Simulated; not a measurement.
Geometry relaxation, with input and output: SnO (part 2 of 2)

The same run, continued: SnO (4 atoms in the cell); DFT, PBE, plane waves, PAW, Ueff = -5 eV on Sn p, no spin polarisation; cutoff 420 eV, 10×10×8 k-mesh, Gaussian smearing of 0.02 eV. The structure comes from a database or a generator, so it may or may not be a known phase. Some settings of this run were made unusual or wrong on purpose.

Geometry of the input (Å; fractional positions):
```
3.8661  0.0000  0.0000
0.0000  3.8661  0.0000
0.0000  0.0000  5.1402
Sn 0.5000  0.0000  0.7741
Sn 0.0000  0.5000  0.2259
O  0.0000  0.0000  0.0000
O  0.5000  0.5000  0.0000
```

### What the program printed, continued
```
Crystal: 4 atoms, lattice volume = 67.493 Å³
Basis set: ecut = 420 eV, 1303 PW (Γ), exchange–correlation on 54×54×64 points (8 copies of the dense FFT grid, shifted against one another)
iter 1 solved again at ethr=7.65e-7 eV; its pass at ethr=3.10e-3 eV (dr2=3.06e-4 eV) is discarded
SCF iter   1: F=—  HF=-13189.388694 eV  |F-HF|=—  |Δ(HF+E_count)|=         —  Δρ=5.90e-4  dr2=3.12e-4  ethr=7.65e-7  ⟨swp⟩=3.0  Hψ=14780  notcnv=0
preconditioner: auto → Resta (q_TF=auto, 2.500 Å⁻¹)  ε∞=3.6  [insulator: Δε(μ)=0.055 eV  Ē_g=17.605 eV  σ=0.020 eV  W_gap=0.92  n_scr=18 (ndim 8)  ℏωp=28.6 eV  f_vac=0.005  D(μ)=0.40/eV (n_scr^D=0)  ε∞_Penn≈3.6]
SCF iter   2: F=—  HF=-13189.388608 eV  |F-HF|=—  |Δ(HF+E_count)|=   8.59e-5  Δρ=3.02e-4  dr2=5.84e-5  ethr=7.65e-7  ⟨swp⟩=2.6  Hψ=4403  notcnv=0
SCF iter   3: F=—  HF=-13189.388599 eV  |F-HF|=—  |Δ(HF+E_count)|=   8.62e-6  Δρ=1.79e-4  dr2=2.23e-5  ethr=1.46e-7  ⟨swp⟩=3.0  Hψ=4616  notcnv=0
SCF iter   4: F=—  HF=-13189.388596 eV  |F-HF|=—  |Δ(HF+E_count)|=   3.15e-6  Δρ=4.79e-5  dr2=1.50e-6  ethr=5.58e-8  ⟨swp⟩=2.0  Hψ=3210  notcnv=0
SCF iter   5: F=-13189.388597 eV  HF=-13189.388597 eV  |F-HF|=3.14e-8  |Δ(HF+E_count)|=   3.86e-7  Δρ=1.07e-5  dr2=6.59e-8  ethr=1.00e-9  ⟨swp⟩=6.1  Hψ=11443  notcnv=0
SCF 7 converged in 5 iterations: F = -13189.388597 eV  dr2 = 6.59e-8
relax step   7: F+E_penalty+E_count = -13189.38859658 eV  Δ(F+E_penalty+E_count) = -1.968e-3 eV  max|allowed force component| = 2.175e-3 eV/Å  Δτ_max = 0.0064 Å  P = +0.009 GPa  Ω = 67.493 Å³  energy of the carried Pulay correction = +1.437e-3 eV  (5 SCF iters, dr2 threshold 4.00e-7 eV, accepted)
iter 1 solved again at ethr=1.07e-7 eV; its pass at ethr=3.10e-3 eV (dr2=4.29e-5 eV) is discarded
SCF iter   1: F=—  HF=-13189.387129 eV  |F-HF|=—  |Δ(HF+E_count)|=         —  Δρ=5.69e-5  dr2=4.07e-7  ethr=1.07e-7  ⟨swp⟩=3.3  Hψ=18554  notcnv=0
preconditioner: auto → Resta (q_TF=auto, 2.500 Å⁻¹)  ε∞=3.6  [insulator: Δε(μ)=0.055 eV  Ē_g=17.610 eV  σ=0.020 eV  W_gap=0.92  n_scr=18 (ndim 8)  ℏωp=28.6 eV  f_vac=0.005  D(μ)=0.40/eV (n_scr^D=0)  ε∞_Penn≈3.6]
SCF iter   2: F=—  HF=-13189.387131 eV  |F-HF|=—  |Δ(HF+E_count)|=   1.84e-6  Δρ=2.86e-5  dr2=1.83e-7  ethr=1.02e-9  ⟨swp⟩=2.3  Hψ=4068  notcnv=0
SCF iter   3: F=—  HF=-13189.387131 eV  |F-HF|=—  |Δ(HF+E_count)|=   1.33e-7  Δρ=1.43e-5  dr2=3.68e-8  ethr=4.58e-10  ⟨swp⟩=2.0  Hψ=3275  notcnv=0
SCF iter   4: F=—  HF=-13189.387131 eV  |F-HF|=—  |Δ(HF+E_count)|=   4.50e-8  Δρ=1.41e-6  dr2=2.17e-9  ethr=9.20e-11  ⟨swp⟩=2.0  Hψ=3572  notcnv=0
SCF iter   5: F=—  HF=-13189.387131 eV  |F-HF|=—  |Δ(HF+E_count)|=   1.00e-9  Δρ=4.61e-7  dr2=1.37e-10  ethr=5.41e-12  ⟨swp⟩=2.0  Hψ=3376  notcnv=0
SCF iter   6: F=-13189.387131 eV  HF=-13189.387131 eV  |F-HF|=3.64e-12  |Δ(HF+E_count)|=  9.09e-11  Δρ=1.21e-7  dr2=7.97e-12  ethr=1.00e-12  ⟨swp⟩=5.1  Hψ=9730  notcnv=0
SCF 8 converged in 6 iterations: F = -13189.387131 eV  dr2 = 7.97e-12
relax step   8: F+E_penalty+E_count = -13189.38713073 eV  Δ(F+E_penalty+E_count) = +1.466e-3 eV  max|allowed force component| = 2.813e-3 eV/Å  Δτ_max = 0.0000 Å  P = -0.011 GPa  Ω = 67.493 Å³  stress off target by 1.80e-2 GPa  SCF on the basis re-selected at this cell (its energy is not comparable with the rows above)  (6 SCF iters)
```

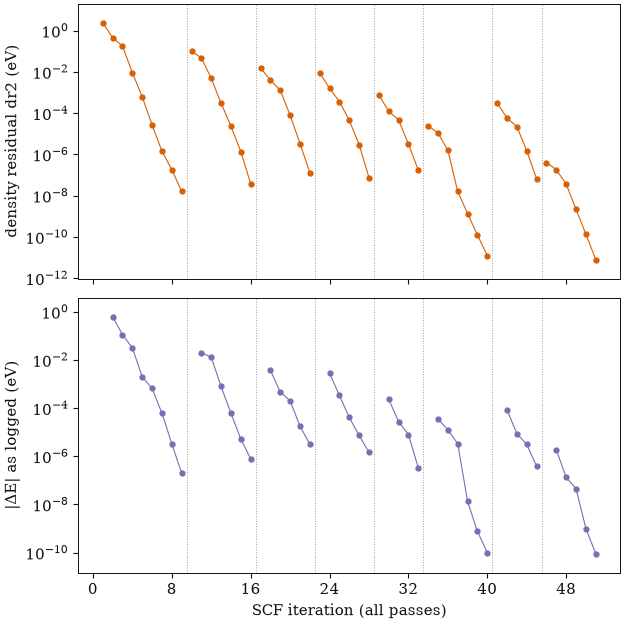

Convergence of the self-consistent field: density residual dr2 and size of the energy change against the SCF iteration. The dotted lines part the SCF passes of the relaxation: geometry steps, rejected trials and re-solves on a re-selected basis. The 8 passes take 5 to 9 iterations each, 51 in all.

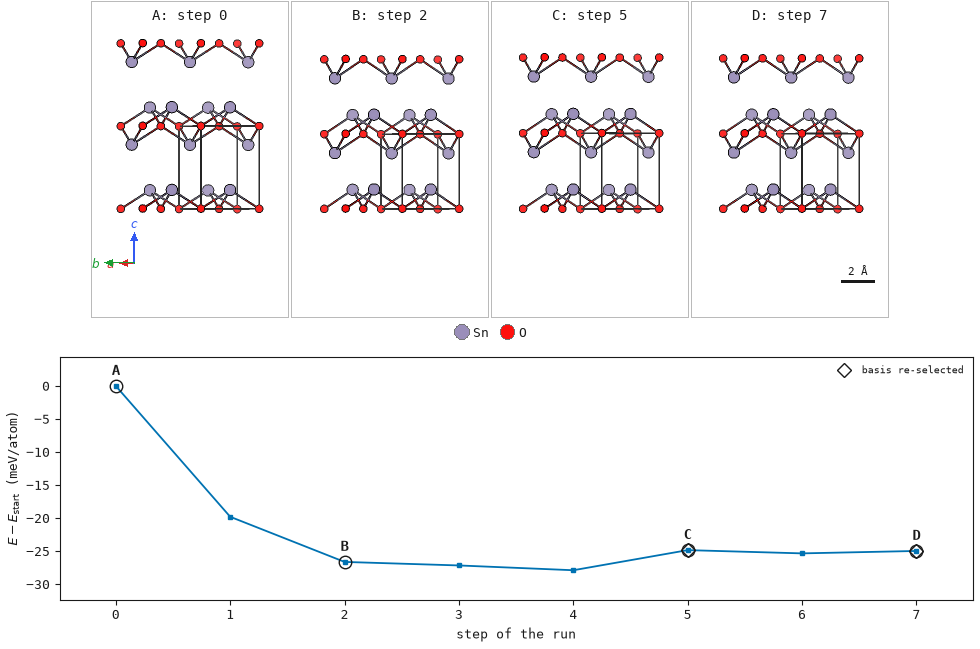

Frames of the relaxation (ball-and-stick view of the cell of the calculation, repeated 1 × 2 × 2, seen at an oblique angle) above the curves, on which the letters mark them (the first geometry is step 0 here and step 1 in the log).

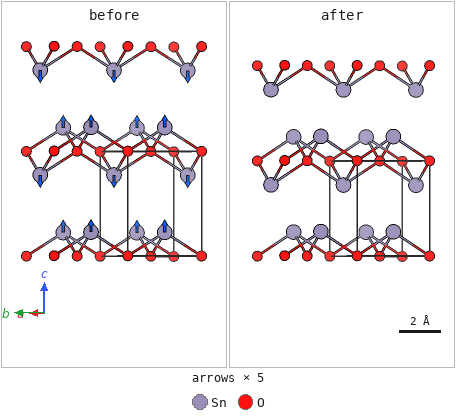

Before (left) and after (right) the relaxation, at one scale (ball-and-stick view of the cell of the calculation, repeated 1 × 2 × 2, seen at an oblique angle). The blue arrows give the displacements (without the part carried along by the change of the cell), magnified 5 times. The energy falls by 25.3 meV per atom in 5 geometry steps. Largest force component: 0.19 eV/Å at the start, 0.0028 eV/Å at the end. Pressure: −1.87 GPa at the start and −0.01 GPa at the end. The largest moves relative to the cell, 0.13 Å, are those of Sn1 and Sn2. O stays in place. The volume changes by −12.2 %, with a = b 3.866 → 3.801 Å (−1.7 %), c 5.140 → 4.672 Å (−9.1 %). Among the contacts that change: Sn1–O3 2.255 → 2.240 Å. The space group stays P4/nmm (No. 129). The energy change given includes the shifts at the re-selections in mid-walk, which come without any move. A last SCF at the same geometry on a re-selected plane-wave basis shifts the energy by +0.4 meV per atom. (Atoms are counted from 1 in the order of the input.)

```
basis re-selected at this cell: Δ(F+E_penalty+E_count) = +1.466e-3 eV, ΔP = -0.020 GPa vs the last step (what re-selecting the basis moved, of the pressure what is left beyond the Pulay correction that the steps carried, after the strain that the cell walked since its last selection, with what the two solves' SCF thresholds leave and, on support functions, any second-order correction that the steps lacked; it is no measure of the basis error at this ecutwfc). This SCF's stress stands 1.80e-2 GPa from its target on what of the cell is left free (relax.cell.stress_tol is 5.00e-2 GPa) and its largest allowed force component is 2.81e-3 eV/Å (relax.f_tol is 1.00e-2 eV/Å): within both
SCF converged after 6 iterations
Free energy (F): -13189.387131 eV
Harris-Foulkes:  -13189.387131 eV  (|F-HF|=3.64e-12)
Internal energy: -13189.387051 eV  (E = F + TS)
E sigma→0 (E₀):  -13189.387091 eV
Entropy (-TS):   -0.000080 eV (-0.020 meV/atom)
Fermi energy:    10.032314 eV
--- Per-component energies (eV) ---
  E_band       = -174.294912
  E_kinetic    = 721.411889
  E_local      = -2466.690446  (includes V_loc(G=0)·N_el)
  E_nonlocal   = 32.308809
  E_hartree    = 1353.538880
  E_xc         = -911.284516
  E_vxc        = -378.812097  (∫ρ·V_xc dr)
  E_hubbard    = -6.224795  (on-site DFT+U / exact-exchange correction)
  E_vhub       = -3.503097  (the Hubbard potential's part of the band-sum identity)
  E_paw        = -8591.387915  (= ΣΔE_a)
  E_vpaw       = -786.092461  (= ΣTr[D̂ρ^β])
  E_aug_tail   = 0.004773  (compensation charges beyond the density's cutoff)
  E_ewald      = -3321.063730
  E_smearing   = -0.000080  (= −TS)
  E_closure    = -0.000000  (closes the sum)
  Σ components = -13189.387131   (vs F -13189.387131, Δ=0.00e0)
--- Forces (eV/Å), atoms counted from 1 ---
  atom   1  Sn     0.00000000     0.00000000    -0.00281285
  atom   2  Sn     0.00000000     0.00000000     0.00281285
  atom   3  O      0.00000000     0.00000000    -0.00000000
  atom   4  O      0.00000000     0.00000000     0.00000000
  max |Σ_I F_I| component: 0.00e0 eV/Å
--- Stress (GPa, compression-positive) ---
       -0.018016       0.000000       0.000000
        0.000000      -0.018016       0.000000
        0.000000       0.000000       0.002927
  P = ⅓ Tr σ = -0.0110 GPa (-0.110 kbar)
--- Band table (eV; the first three rows and the last of 105) ---
  k-point 0: bands = ["-11.5944", "-11.1632", "-11.1632", "-11.1451", "-11.1132", "-11.1108", "-11.0476", "-11.0454", "-11.0252", "-11.0252", "-10.1299", "-7.5009", "2.7514", "3.2380", "3.7108", "3.7108", "6.6106", "6.9271", "6.9271", "10.3746", "12.2549", "13.9146", "13.9146", "14.9392"]
  k-point 1: bands = ["-11.5902", "-11.1587", "-11.1587", "-11.1493", "-11.1112", "-11.1083", "-11.0502", "-11.0479", "-11.0307", "-11.0307", "-10.1445", "-7.5010", "2.0660", "3.7380", "3.7380", "4.0587", "6.5975", "6.9238", "6.9238", "10.2531", "12.0500", "13.4109", "13.4109", "14.8416"]
  k-point 2: bands = ["-11.5799", "-11.1598", "-11.1461", "-11.1461", "-11.1056", "-11.1012", "-11.0571", "-11.0550", "-11.0457", "-11.0457", "-10.1626", "-7.5015", "1.3775", "3.8060", "3.8060", "5.1929", "6.5681", "6.9138", "6.9138", "9.7462", "11.8226", "12.6936", "12.6936", "14.3679"]
  k-point 104: bands = ["-11.5704", "-11.5704", "-11.1166", "-11.1166", "-11.0859", "-11.0859", "-11.0834", "-11.0834", "-11.0340", "-11.0340", "-8.4647", "-8.4647", "1.3667", "1.3667", "4.1230", "4.1230", "7.2339", "7.2339", "7.5965", "7.5965", "11.7777", "11.7777", "13.8852", "13.8852"]
Occupation matrices written to [file]
--- Relaxed structure (6 steps of the walk, 6 accepted, 2 SCFs on fresh bases) ---
  F+E_penalty+E_count = -13189.38713073 eV   max|allowed force component| = 2.813e-3 eV/Å   (the final SCF, on the basis selected at the relaxed cell)
  cell:  # Å, volume = 67.4926 Å³
    - [3.800634168896657, 7.224875771268538e-34, 0.0]
    - [1.0727845842186617e-33, 3.800634168896657, 0.0]
    - [0.0, 0.0, 4.672440274548188]
  atoms:
    - { symbol: Sn, position: [0.5000000000000001, 0.0, 0.7462656029748724] }
    - { symbol: Sn, position: [-3.891825974931962e-36, 0.5000000000000001, 0.2537343970251276] }
    - { symbol: O, position: [7.005286754877532e-36, -7.721336384202043e-85, 1.6874114545539156e-19] }
    - { symbol: O, position: [0.5000000000000001, 0.5000000000000001, 1.6874114545539156e-19] }
```

### Trajectory as extended XYZ (Å, eV, eV/Å), 8 frames, from step=1 to step=8
```
4
Lattice="3.8661 0.0000 0.0000 0.0000 3.8661 0.0000 0.0000 0.0000 5.1402" Properties=species:S:1:pos:R:3:forces:R:3 step=1 energy=-13189.28731 pressure_GPa=-1.87
Sn    1.9331    0.0000    3.9793    0.0000   0.0000  -0.1880
Sn    0.0000    1.9331    1.1609    0.0000   0.0000   0.1880
O     0.0000    0.0000    0.0000    0.0000   0.0000   0.0000
O     1.9331    1.9331    0.0000    0.0000   0.0000   0.0000
4
Lattice="3.7788 0.0000 0.0000 0.0000 3.7788 0.0000 0.0000 0.0000 4.8888" Properties=species:S:1:pos:R:3:forces:R:3 step=2 energy=-13189.36645 pressure_GPa=-1.21
Sn    1.8894    0.0000    3.6673    0.0000   0.0000   0.3704
Sn    0.0000    1.8894    1.2215    0.0000   0.0000  -0.3704
O     0.0000    0.0000    0.0000    0.0000   0.0000   0.0000
O     1.8894    1.8894    0.0000    0.0000   0.0000   0.0000
4
Lattice="3.7692 0.0000 0.0000 0.0000 3.7692 0.0000 0.0000 0.0000 4.6456" Properties=species:S:1:pos:R:3:forces:R:3 step=3 energy=-13189.39376 pressure_GPa=2.08
Sn    1.8846    0.0000    3.4573    0.0000   0.0000  -0.0862
Sn    0.0000    1.8846    1.1882    0.0000   0.0000   0.0862
O     0.0000    0.0000    0.0000    0.0000   0.0000   0.0000
O     1.8846    1.8846    0.0000    0.0000   0.0000   0.0000
4
Lattice="3.8111 0.0000 0.0000 0.0000 3.8111 0.0000 0.0000 0.0000 4.7238" Properties=species:S:1:pos:R:3:forces:R:3 step=4 energy=-13189.39590 pressure_GPa=-0.19
Sn    1.9055    0.0000    3.5428    0.0000   0.0000  -0.0756
Sn    0.0000    1.9055    1.1810    0.0000   0.0000   0.0756
O     0.0000    0.0000    0.0000    0.0000   0.0000   0.0000
O     1.9055    1.9055    0.0000    0.0000   0.0000   0.0000
4
Lattice="3.8038 0.0000 0.0000 0.0000 3.8038 0.0000 0.0000 0.0000 4.6989" Properties=species:S:1:pos:R:3:forces:R:3 step=5 energy=-13189.39880 pressure_GPa=-0.04
Sn    1.9019    0.0000    3.5125    0.0000   0.0000   0.0097
Sn    0.0000    1.9019    1.1864    0.0000   0.0000  -0.0097
O     0.0000    0.0000    0.0000    0.0000   0.0000   0.0000
O     1.9019    1.9019    0.0000    0.0000   0.0000   0.0000
4
Lattice="3.8038 0.0000 0.0000 0.0000 3.8038 0.0000 0.0000 0.0000 4.6989" Properties=species:S:1:pos:R:3:forces:R:3 step=6 energy=-13189.38663 pressure_GPa=-0.32
Sn    1.9019    0.0000    3.5125    0.0000   0.0000   0.0047
Sn    0.0000    1.9019    1.1864    0.0000   0.0000  -0.0047
O     0.0000    0.0000    0.0000    0.0000   0.0000   0.0000
O     1.9019    1.9019    0.0000    0.0000   0.0000   0.0000
4
Lattice="3.8006 0.0000 0.0000 0.0000 3.8006 0.0000 0.0000 0.0000 4.6724" Properties=species:S:1:pos:R:3:forces:R:3 step=7 energy=-13189.38860 pressure_GPa=0.01
Sn    1.9003    0.0000    3.4869    0.0000   0.0000  -0.0022
Sn    0.0000    1.9003    1.1856    0.0000   0.0000   0.0022
O     0.0000    0.0000    0.0000    0.0000   0.0000   0.0000
O     1.9003    1.9003    0.0000    0.0000   0.0000   0.0000
4
Lattice="3.8006 0.0000 0.0000 0.0000 3.8006 0.0000 0.0000 0.0000 4.6724" Properties=species:S:1:pos:R:3:forces:R:3 step=8 energy=-13189.38713 pressure_GPa=-0.01
Sn    1.9003    0.0000    3.4869    0.0000   0.0000  -0.0028
Sn    0.0000    1.9003    1.1856    0.0000   0.0000   0.0028
O     0.0000    0.0000    0.0000    0.0000   0.0000   0.0000
O     1.9003    1.9003    0.0000    0.0000   0.0000   0.0000
```

### What the run reported

- outcome: converged
- space group (tolerance 0.01 Å): P4/nmm (129)
- electrons treated: 40
- free energy: −13189.3871 eV
- Fermi energy: 10.032 eV
- gap on the k-point mesh: none (metallic)
- pressure: −0.01 GPa
- final volume: 67.49 Å³
- largest force (length of the vector) at the end: 0.003 eV/Å
- final cell: a = 3.801 Å, b = 3.801 Å, c = 4.672 Å, α = 90.00°, β = 90.00°, γ = 90.00°
- hardware: 1 thread of Intel Xeon (Granite Rapids), 32 GiB of memory available, shared host
- wall time: 59 s
- peak memory: 0.6 GiB

### Diagnosis

This input holds a deliberate fault: an enormous or negative U (`hamiltonian.hubbard`). Such a U lies far outside the physical range. The run converged all the same; its numbers are those of the faulty input and shouldn't be used.
